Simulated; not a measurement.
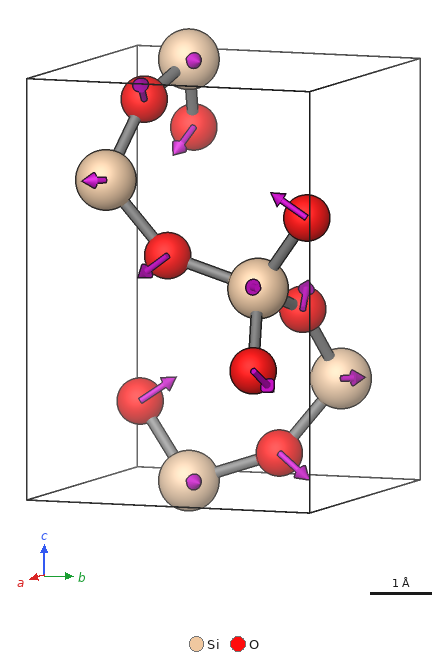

This is a relaxation of crystalline SiO₂ (set up in P4_12_12). The starting structure is drawn; purple arrows show the displacements (the part carried along by the change of the cell is left out), 5 times their true length.

A ball-and-stick model of the cell of the calculation, seen slightly off an axis.

The run lets cell and atoms move.

Theory: Kohn-Sham DFT of a periodic cell, r2SCAN with rVV10, built-in PAW.

Input
```yaml
crystal:
  lattice:
    - [4.982, 0.0, 0.0]
    - [0.0, 4.982, 0.0]
    - [0.0, 0.0, 6.963]
  atoms:
    - { symbol: Si, position: [0.79897, 0.20103, 0.75] }
    - { symbol: Si, position: [0.70103, 0.70103, 0.5] }
    - { symbol: Si, position: [0.20103, 0.79897, 0.25] }
    - { symbol: Si, position: [0.29897, 0.29897, 0.0] }
    - { symbol: O, position: [0.10347, 0.23989, 0.82187] }
    - { symbol: O, position: [0.26011, 0.60347, 0.07187] }
    - { symbol: O, position: [0.89653, 0.76011, 0.32187] }
    - { symbol: O, position: [0.73989, 0.39653, 0.57187] }
    - { symbol: O, position: [0.60347, 0.26011, 0.92813] }
    - { symbol: O, position: [0.76011, 0.89653, 0.67813] }
    - { symbol: O, position: [0.39653, 0.73989, 0.42813] }
    - { symbol: O, position: [0.23989, 0.10347, 0.17813] }
hamiltonian:
  xc: r2scan
  pseudopotentials: { kind: paw }
  dispersion: rvv10
kpoints:
  mp_grid: { grid: [6, 6, 4] }
scf:
  occupations: { method: fermi_dirac, width: 0.05 }
output:
  forces: true
  stress: true
  eigenvalues: true
  write_density: true
  write_potential: true
  elf: true
  volumetric_format: npy
relax:
  f_tol: 0.01
  max_steps: 40
  cell: { stress_tol: 0.05 }
```

Command:
```bash
dft run input.yaml --threads 4 --pin off --max-ram 11264MiB --backend cpu --events-out ev --progress --plain --runs-dir out
```

> What did the optimiser do to the structure, and how much energy did it gain?

The largest moves relative to the cell, 0.15 Å, are those of O atoms. Largest moves by element: O 0.15 Å, Si 0.09 Å. The volume changes by −6.5 %, with a = b 4.982 → 4.895 Å (−1.7 %), c 6.963 → 6.741 Å (−3.2 %). Some distances before and after: O–Si 1.604 → 1.615 Å. Among the angles between lasting bonds that change: Si–O–Si 146.6° → 139.9°. The space group stays P4_12_12 (No. 92). Over 5 accepted moves (6 points after the start) the energy falls by 52.2 meV per cell of the calculation. Largest force component: 0.19 eV/Å at the start, 0.00075 eV/Å at the end. Pressure: 1.19 GPa at the start and 0.03 GPa at the end. At 1 point the geometry stayed and the basis and grid were re-selected for the new cell (energy shift of 5.2 meV per cell of the calculation at most each time).

Time and hardware: the run behind this (12 atoms in its input) needed 96 s on 4 threads of Arm Neoverse V2, with a peak memory of 1 GiB. The host was shared with other jobs. The program was a development build.
